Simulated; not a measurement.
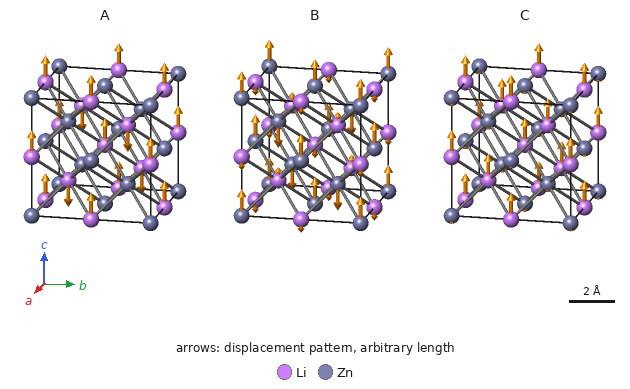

Modes of crystalline LiZn relaxed at 25 GPa, space group Fd-3m (No. 227), at the zone centre (one member of each degenerate set). The orange arrows are the displacements of the atoms (eigenvector over the root of the mass), of arbitrary overall length and sign. Style: ball-and-stick. Shown: the conventional cell (4 times the calculation's cell), slightly off an axis. Lengths and directions refer to the drawn axes.

The calculation used DFT LDA, scalar-relativistic, plane waves, PAW.

The frequencies depend somewhat on the k-mesh and the smearing.

> Which are infrared-active and which Raman-active?

A is T₂g, Raman-active by symmetry (571 cm⁻¹). B is T₂g, Raman-active by symmetry (249 cm⁻¹). C is T₁u, infrared-active by symmetry (425 cm⁻¹). The crystal has a centre of inversion, so no mode is both. In a metal the free carriers screen the infrared response.

Timing: the LDA phonon run behind this took 50 s on one thread of Arm Neoverse V2, with a peak memory of 0.95 GiB. Command: `dft run input.yaml --threads 1 --pin off --max-ram 3072MiB --backend cpu --events-out ev --progress --plain --runs-dir out`. The host was shared, and the program was a development build.
